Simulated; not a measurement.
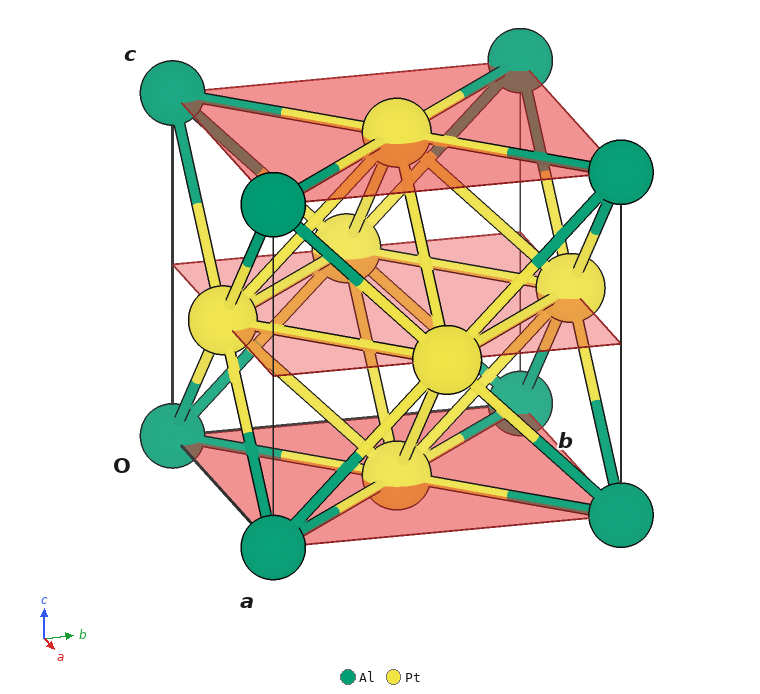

For AlPt3, the input geometry of an electronic-structure calculation (not necessarily at equilibrium): every member of one family of equally spaced planes, hx + ky + lz = a whole number, that cuts the unit cell is shaded (one member passes through the origin O). The drawing is computed from the coordinates (standard cell, symmetry found to 0.002 Å).

a = 3.890 Å, b = 3.890 Å, c = 3.890 Å, α = 90.00°, β = 90.00°, γ = 90.00°.

> What are the Miller indices?

(0 0 2); the opposite sign names the same planes. The member next to the origin meets the axes a never, b never, c at 1/2.

> What is the spacing?

d = 1.945 Å.

> Which atoms of the cell lie in these planes (within 0.03 Å)?

The Al atom, all 3 Pt.

> The space group is Pm-3m (No. 221). How many reflections hkl are equivalent to this one (itself included), and does it occur?

6 reflections are equivalent in the Laue class m-3m. The space group allows the reflection.

Timing: the run behind this (4 atoms in its input) took 2.4 min of wall time on one thread (processor not recorded). The program was a development build.
